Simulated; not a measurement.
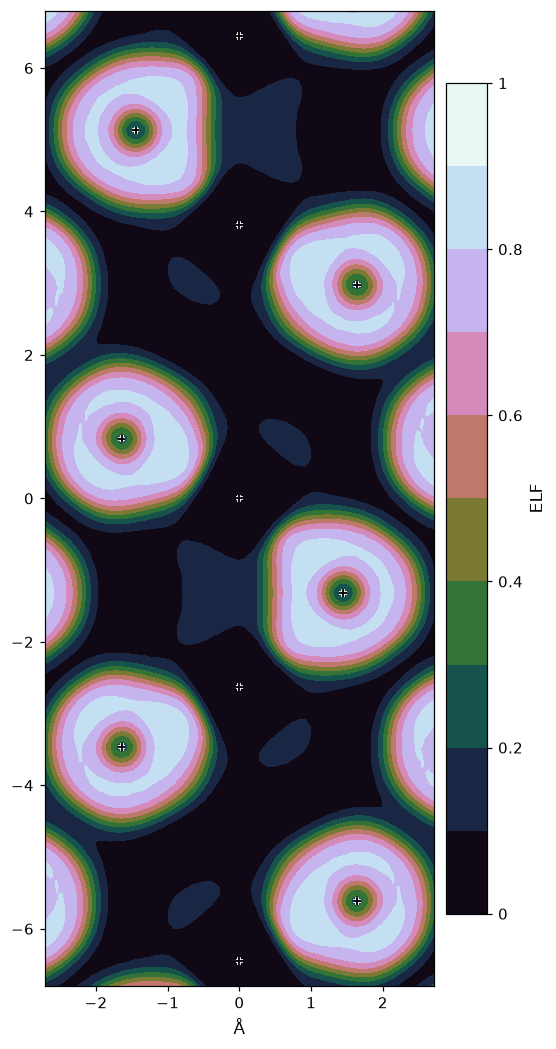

The electron localisation function on a plane through atoms (crosses mark nuclei in the plane).

The calculation used DFT LDA, scalar-relativistic, plane waves, PAW.

Candidates:
A. SiO2, a = 4.93 Å, b = 4.93 Å, c = 7.29 Å, α = 90.00°, β = 90.00°, γ = 90.00°. Space group I-42d; a cell that goes back to a database of computed crystals (as listed there, or changed since), not necessarily the ambient phase.
B. Al2O3, a = 4.73 Å, b = 4.73 Å, c = 12.89 Å, α = 90.00°, β = 90.00°, γ = 120.00°. Space group R-3c.

Q: Which candidate gave the map?

A: Candidate B: Al2O3 on the (100) plane of the conventional cell, which holds Al and O. Al–O (1.84 Å): the ELF peaks at about 0.85 in the valence shell of O, 0.7 Å from its nucleus, and is about 0.80 at the midpoint. Al–O (1.96 Å): the ELF peaks at about 0.85 in the valence shell of O, 0.7 Å from its nucleus, and is about 0.75 at the midpoint.

Timing: of two timed runs behind this (inputs of 10 to 12 atoms), the shorter took 23 s of wall time and the longer 35 s, on 1 to 2 threads of Intel Xeon Platinum 8259CL (Skylake/Cascade Lake) or virtual AMD Turin (Zen 5). The hosts were shared, so the times are rough. The program was a development build.
